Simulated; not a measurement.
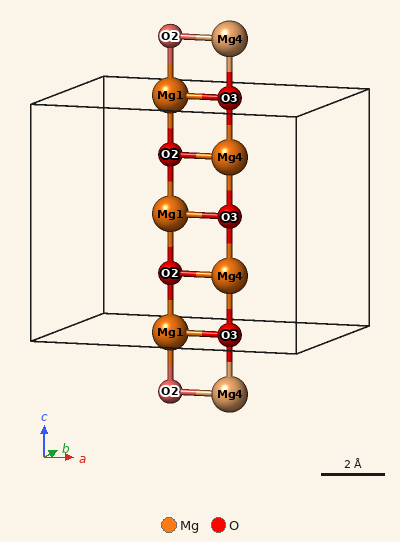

Figure 1. The structure as given in the input (ball-and-stick view of the 2 repeat of the cell, with the vacuum cut short, seen slightly off an axis; neighbours outside the cell are drawn fainter; atoms are numbered from 1 in the order of the input).

## Geometry relaxation, with input and output: MgO (part 1 of 3)

System: MgO (4 atoms in the cell).
Method: DFT PBE, scalar-relativistic, plane waves, PAW, spin-polarised.

The structure derives from an entry of the Crystallography Open Database. It belongs to a series of runs on one base structure; here: ladder chain of atoms. Figures and captions count atoms from 1; the log counts them from 0 in places.

**The program's output**
```
Engine: dft, x86_64-unknown-linux-gnu
Pseudopotentials: kind: paw
Pseudopotential: Mg, paw, valence charge 10, recommended cutoff 420 eV (normal), Mg.paw
Pseudopotential: O, paw, valence charge 6, recommended cutoff 420 eV (normal), O.paw
Functional definition: PBE
  parameter kappa = 0.804
  parameter beta = 0.06672455060314922
  exchange = pbe_x(kappa = kappa, mu = beta*pi^2/3)
  correlation = pbe_c(beta = beta)
Crystal: 4 atoms, lattice volume = 391.639 Å³
Basis set: ecut = 420 eV, 7699 PW (Γ), exchange–correlation on 150×128×54 points (8 copies of the dense FFT grid, shifted against one another)
Bands: 21, of which v1, the nominal top of the filled ones, is band 16 counted from 1 (15 counted from 0)
Symmetry: 8 space group operations
Space group: Pmma (ITA 51), of the structure as read, at distance tolerance 7.3e-5 Å
Magnetic group: BNS 51.289 (UNI 387), of the structure as read, at distance tolerance 7.3e-5 Å
k-points: 9 of 17
Non-local potential: Mg, projectors of the file, l = 0: 3, l = 1: 2, l = 2: 1
Non-local potential: O, projectors of the file, l = 0: 2, l = 1: 2, l = 2: 1
PAW form: soft (Blöchl's): semilocal exchange-correlation on the pseudo side does not see the compensation charge
PAW one-centre angular grid: Mg, 110 points (default); XC on 64 Gauss nodes
PAW one-centre angular grid: O, 110 points (default); XC on 64 Gauss nodes
Initial density: superposition of atomic densities (neutral atoms: chi_scale 0, normalization atom)
Starting moments: Σ|m| = 2 μB on 4 of 4 sites
Initial wavefunctions: pseudopotential atomic-orbital guess
Functional: x = pbe(κ = 0.804, μ = 0.2195149727645171), c = pbe(β = 0.06672455060314922)
SCF iter   1: F=—  HF=-4992.151101 eV  |F-HF|=—  |Δ(HF+E_count)|=         —  Δρ=4.64e-2 (↑3.05e-2 ↓4.64e-2)  dr2=2.44e1  dr2_m=1.43e0  M=0.000 μB ∫|m|=0.167 μB  β_m=0.30  ethr=3.10e-3  ⟨swp⟩=7.2  Hψ=2034  notcnv=0
preconditioner: auto → Resta (q_TF=auto, 1.797 Å⁻¹)  ε∞=1.3  [insulator: Δε(μ)=7.129 eV  Ē_g=11.206 eV  σ=0.050 eV  W_gap=1.00  n_scr=36 (ndim 8)  ℏωp=6.5 eV  f_vac=0.711  D(μ)=0.00/eV (n_scr^D=0)  ε∞_Penn≈1.3  vacuum switching on, ρ_ref=9.1e-3 e/Å³]
spin=Collinear: Resta preconditioning applied to the charge; magnetization (m = ρ↑ − ρ↓) channel mixes plain (no charge-response kernel on spin).
SCF iter   2: F=—  HF=-4985.206206 eV  |F-HF|=—  |Δ(HF+E_count)|=    6.94e0  Δρ=1.70e-2 (↑1.63e-2 ↓1.70e-2)  dr2=2.17e0  dr2_m=7.07e-1  M=0.000 μB ∫|m|=0.168 μB  β_m=0.30  ethr=3.10e-3  ⟨swp⟩=3.9  Hψ=934  notcnv=0  defer=18
SCF iter   3: F=—  HF=-4984.791177 eV  |F-HF|=—  |Δ(HF+E_count)|=   4.15e-1  Δρ=1.42e-2 (↑1.42e-2 ↓1.08e-2)  dr2=5.81e-1  dr2_m=3.57e-1  M=0.000 μB ∫|m|=0.144 μB  β_m=0.30  ethr=3.10e-3  ⟨swp⟩=3.0  Hψ=600  notcnv=0  defer=18
SCF iter   4: F=—  HF=-4984.721949 eV  |F-HF|=—  |Δ(HF+E_count)|=   6.92e-2  Δρ=8.17e-3 (↑6.54e-3 ↓8.17e-3)  dr2=1.19e-1  dr2_m=1.81e-1  M=0.000 μB ∫|m|=0.114 μB  β_m=0.30  ethr=1.82e-3  ⟨swp⟩=2.8  Hψ=631  notcnv=0  defer=18
SCF iter   5: F=—  HF=-4984.762198 eV  |F-HF|=—  |Δ(HF+E_count)|=   4.02e-2  Δρ=6.44e-3 (↑6.44e-3 ↓4.48e-3)  dr2=1.38e-1  dr2_m=9.18e-2  M=0.000 μB ∫|m|=0.097 μB  β_m=0.30  ethr=3.72e-4  ⟨swp⟩=3.2  Hψ=734  notcnv=0  defer=18
SCF iter   6: F=—  HF=-4984.743735 eV  |F-HF|=—  |Δ(HF+E_count)|=   1.85e-2  Δρ=4.13e-3 (↑3.30e-3 ↓4.13e-3)  dr2=1.63e-2  dr2_m=4.80e-2  M=0.000 μB ∫|m|=0.074 μB  β_m=0.30  ethr=3.72e-4  ⟨swp⟩=2.2  Hψ=594  notcnv=0  defer=18
Mixer restart at iter 6: flushing history
spin-set hold released at iteration 6 (site moments contracting): the magnetisation degrees of freedom join the quasi-Newton model from the next iteration; the mixer history was flushed
SCF iter   7: F=—  HF=-4984.746094 eV  |F-HF|=—  |Δ(HF+E_count)|=   2.36e-3  Δρ=2.74e-3 (↑2.74e-3 ↓2.57e-3)  dr2=1.10e-3  dr2_m=2.50e-2  M=0.000 μB ∫|m|=0.059 μB  β_m=0.54  ethr=5.08e-5  ⟨swp⟩=2.0  Hψ=540  notcnv=0  defer=18
SCF iter   8: F=—  HF=-4984.756167 eV  |F-HF|=—  |Δ(HF+E_count)|=   1.01e-2  Δρ=1.74e-3 (↑7.56e-4 ↓1.74e-3)  dr2=1.78e-2  dr2_m=2.15e-3  M=0.000 μB ∫|m|=0.026 μB  β_m=0.47  ethr=3.44e-6  ⟨swp⟩=2.5  Hψ=700  notcnv=0  defer=18
SCF iter   9: F=—  HF=-4984.752717 eV  |F-HF|=—  |Δ(HF+E_count)|=   3.45e-3  Δρ=2.02e-4 (↑2.02e-4 ↓1.95e-4)  dr2=2.68e-5  dr2_m=1.39e-4  M=0.000 μB ∫|m|=0.012 μB  β_m=0.73  ethr=3.44e-6  ⟨swp⟩=3.2  Hψ=706  notcnv=0  defer=18
SCF iter  10: F=—  HF=-4984.752745 eV  |F-HF|=—  |Δ(HF+E_count)|=   2.70e-5  Δρ=7.03e-5 (↑4.68e-5 ↓7.03e-5)  dr2=2.42e-6  dr2_m=1.21e-5  M=0.000 μB ∫|m|=0.003 μB  β_m=0.87  ethr=8.38e-8  ⟨swp⟩=2.8  Hψ=741  notcnv=0  defer=18
SCF iter  11: F=—  HF=-4984.752413 eV  |F-HF|=—  |Δ(HF+E_count)|=   3.31e-4  Δρ=7.98e-6 (↑5.90e-6 ↓7.98e-6)  dr2=5.68e-7  dr2_m=5.85e-8  M=0.000 μB ∫|m|=0.000 μB  β_m=0.78  ethr=7.55e-9  ⟨swp⟩=2.6  Hψ=689  notcnv=0  defer=18
SCF iter  12: F=—  HF=-4984.752413 eV  |F-HF|=—  |Δ(HF+E_count)|=   2.42e-7  Δρ=1.32e-6 (↑1.32e-6 ↓1.25e-6)  dr2=5.64e-9  dr2_m=8.84e-10  M=0.000 μB ∫|m|=0.000 μB  β_m=0.88  ethr=3.13e-10  ⟨swp⟩=13.5  Hψ=3124  notcnv=0
SCF iter  13: F=-4984.752413 eV  HF=-4984.752413 eV  |F-HF|=2.91e-11  |Δ(HF+E_count)|=   1.22e-8  Δρ=1.21e-7 (↑1.09e-7 ↓1.21e-7)  dr2=9.18e-11  dr2_m=1.22e-11  M=0.000 μB ∫|m|=0.000 μB  ethr=1.76e-11  ⟨swp⟩=7.8  Hψ=2178  notcnv=0
WARN: the starting moments were not kept: the SCF closed with an absolute magnetisation of 3.1e-6 μB, where they sum to 2 μB in size (4 sites). That is at most 0.1 of that sum. Measured as dr2_m measures the in/out step, that magnetisation stands 1.5e-12 eV from none, at or under the dr2_threshold of 1.0e-7 eV: it is no larger than a step whose dr2_m would equal this threshold. The system may hold no moment; this SCF shows only that its start led to no more than that. To try another start: raise the starting moments (crystal.atoms[].spin, magnetization.per_species, magnetization.initial_magnetization, or on a non-collinear deck that types none of these the spinor_matrix: blocks that start its atoms; where the total moment is fixed, keep their sum and leave initial_magnetization as it is; typed ones take the place of any that the run laid by itself, positive ones on a crystal's lanthanoids without a Hubbard term where scf.initial_density.shell_occupations: [] is typed) or, if the notice of its spin-set hold's release reads "site moments contracting" or "site moments show no strong build", lengthen the hold (scf.mixing.spin_hold: { on: { confirm: 4 } }). Each may lead to a state that holds a moment. A second SCF, from the converged charge density, with the starting moments and any scf.initial_density.shell_occupations laid on it anew, would have followed, and was not run: the deck does not ask for one (magnetization.retry_lost_moments is false, the default). To let it run, set magnetization.retry_lost_moments: true and run the deck again, where that key's refused combinations let it; where memory then withholds it, that run's warning says so.
SCF 1 converged in 13 iterations: F = -4984.752413 eV  dr2 = 9.18e-11
  greatest PAW one-centre occupation: 1.000 electrons in one spin orbital (limit 2), on the Mg atom at site 3 (counted from 0), in its partial waves of l = 1
relax step   1: F+E_penalty+E_count = -4984.75241300 eV  Δ(F+E_penalty+E_count) = +0.000e0 eV  max|allowed force component| = 6.940e-1 eV/Å  Δτ_max = 0.0000 Å  P = -0.386 GPa  Ω = 391.639 Å³  fix = [a, b, alpha, beta, gamma]  reactions: a +0.117, b +0.003 GPa  (13 SCF iters, dr2 threshold 1.00e-7 eV, accepted)
Crystal: 4 atoms, lattice volume = 389.200 Å³
Basis set: ecut = 420 eV, 7627 PW (Γ), exchange–correlation on 150×128×54 points (8 copies of the dense FFT grid, shifted against one another)
Initial density: handed on by an earlier stage of this run
Starting moments: Σ|m| = 2 μB on 4 of 4 sites; this step starts from the density that it was given
Initial wavefunctions: those handed on with the density
iter 1 solved again at ethr=8.86e-5 eV; its pass at ethr=3.10e-3 eV (dr2=2.84e-2 eV) is discarded
SCF iter   1: F=—  HF=-4984.834662 eV  |F-HF|=—  |Δ(HF+E_count)|=         —  Δρ=2.27e-3 (↑1.82e-3 ↓2.27e-3)  dr2=2.82e-2  dr2_m=1.24e-2  M=0.000 μB ∫|m|=0.016 μB  β_m=0.30  ethr=8.86e-5  ⟨swp⟩=1.0  Hψ=1824  notcnv=0
preconditioner: auto → Resta (q_TF=auto, 1.799 Å⁻¹)  ε∞=1.6  [insulator: Δε(μ)=3.076 eV  Ē_g=10.012 eV  σ=0.050 eV  W_gap=1.00  n_scr=36 (ndim 8)  ℏωp=7.5 eV  f_vac=0.785  D(μ)=0.00/eV (n_scr^D=0)  ε∞_Penn≈1.6  vacuum switching on, ρ_ref=7.3e-3 e/Å³]
spin=Collinear: Resta preconditioning applied to the charge; magnetization (m = ρ↑ − ρ↓) channel mixes plain (no charge-response kernel on spin).
SCF iter   2: F=—  HF=-4984.833951 eV  |F-HF|=—  |Δ(HF+E_count)|=   7.11e-4  Δρ=1.53e-3 (↑1.27e-3 ↓1.53e-3)  dr2=9.22e-3  dr2_m=6.28e-3  M=0.000 μB ∫|m|=0.013 μB  β_m=0.53  ethr=8.82e-5  ⟨swp⟩=2.2  Hψ=463  notcnv=0
SCF iter   3: F=—  HF=-4984.837835 eV  |F-HF|=—  |Δ(HF+E_count)|=   3.88e-3  Δρ=4.41e-4 (↑3.84e-4 ↓4.41e-4)  dr2=1.28e-3  dr2_m=2.99e-4  M=0.000 μB ∫|m|=0.003 μB  β_m=0.48  ethr=2.88e-5  ⟨swp⟩=2.5  Hψ=646  notcnv=0
SCF iter   4: F=—  HF=-4984.837813 eV  |F-HF|=—  |Δ(HF+E_count)|=   2.19e-5  Δρ=1.79e-4 (↑1.79e-4 ↓1.74e-4)  dr2=7.30e-5  dr2_m=8.73e-5  M=0.000 μB ∫|m|=0.002 μB  β_m=0.60  ethr=4.00e-6  ⟨swp⟩=2.0  Hψ=522  notcnv=0
SCF iter   5: F=—  HF=-4984.837823 eV  |F-HF|=—  |Δ(HF+E_count)|=   1.06e-5  Δρ=2.59e-5 (↑2.59e-5 ↓2.56e-5)  dr2=1.06e-6  dr2_m=1.98e-6  M=0.000 μB ∫|m|=0.000 μB  β_m=0.59  ethr=2.28e-7  ⟨swp⟩=2.5  Hψ=648  notcnv=0
iter 6 did not close the SCF: its close was put off for a magnetic moment that had not settled (scf_convergence_deferred on its scf_iter line)
SCF iter   6: F=-4984.837825 eV  HF=-4984.837825 eV  |F-HF|=1.46e-7  |Δ(HF+E_count)|=   1.52e-6  Δρ=8.25e-6 (↑6.75e-6 ↓8.25e-6)  dr2=1.06e-7  dr2_m=1.66e-7  M=0.000 μB ∫|m|=0.000 μB  β_m=0.77  ethr=1.25e-9  ⟨swp⟩=11.6  Hψ=2859  notcnv=0
iter 7 did not close the SCF: its close was put off for a magnetic moment that had not settled (scf_convergence_deferred on its scf_iter line)
SCF iter   7: F=-4984.837825 eV  HF=-4984.837825 eV  |F-HF|=6.84e-9  |Δ(HF+E_count)|=   1.85e-7  Δρ=1.50e-6 (↑1.41e-6 ↓1.50e-6)  dr2=2.97e-9  dr2_m=6.88e-9  M=0.000 μB ∫|m|=0.000 μB  β_m=0.89  ethr=3.31e-10  ⟨swp⟩=6.0  Hψ=2226  notcnv=0
iter 8 did not close the SCF: its close was put off for a magnetic moment that had not settled (scf_convergence_deferred on its scf_iter line)
SCF iter   8: F=-4984.837825 eV  HF=-4984.837825 eV  |F-HF|=8.91e-11  |Δ(HF+E_count)|=   8.52e-9  Δρ=2.42e-7 (↑2.42e-7 ↓2.03e-7)  dr2=1.38e-11  dr2_m=1.71e-10  M=0.000 μB ∫|m|=0.000 μB  β_m=0.94  ethr=9.28e-12  ⟨swp⟩=5.0  Hψ=1961  notcnv=0
SCF iter   9: F=-4984.837825 eV  HF=-4984.837825 eV  |F-HF|=3.64e-12  |Δ(HF+E_count)|=  1.22e-10  Δρ=3.42e-8 (↑3.38e-8 ↓3.42e-8)  dr2=1.65e-12  dr2_m=3.28e-12  M=0.000 μB ∫|m|=0.000 μB  ethr=1.00e-12  ⟨swp⟩=4.4  Hψ=1697  notcnv=0
the starting moments were not kept: the SCF closed with an absolute magnetisation of 1.5e-6 μB, where they sum to 2 μB in size (4 sites). That is at most 0.1 of that sum. Measured as dr2_m measures the in/out step, that magnetisation stands 7.8e-13 eV from none, at or under the dr2_threshold of 4.0e-7 eV: it is no larger than a step whose dr2_m would equal this threshold.
SCF 2 converged in 9 iterations: F = -4984.837825 eV  dr2 = 1.65e-12
relax step   2: F+E_penalty+E_count = -4984.83782492 eV  Δ(F+E_penalty+E_count) = -8.541e-2 eV  max|allowed force component| = 3.072e-1 eV/Å  Δτ_max = 0.0416 Å  P = -0.258 GPa  Ω = 389.200 Å³  energy of the carried Pulay correction = +9.414e-4 eV  fix = [a, b, alpha, beta, gamma]  reactions: a +0.111, b +0.005 GPa  (9 SCF iters, dr2 threshold 4.00e-7 eV, accepted)
Crystal: 4 atoms, lattice volume = 384.663 Å³
Basis set: ecut = 420 eV, 7519 PW (Γ), exchange–correlation on 150×128×54 points (8 copies of the dense FFT grid, shifted against one another)
iter 1 solved again at ethr=7.08e-5 eV; its pass at ethr=3.10e-3 eV (dr2=2.27e-2 eV) is discarded
```

The PBE cell relaxation behind this (4 atoms in its input) took 61 s (wall time) on 2 threads of Intel Xeon Platinum 8259CL (Skylake/Cascade Lake), with a peak memory of 0.69 GiB. Command: `dft run input.yaml --threads 2 --pin off --max-ram 5120MiB --backend cpu --events-out ev --progress --plain --runs-dir out`. The host was shared, and the program was a development build.
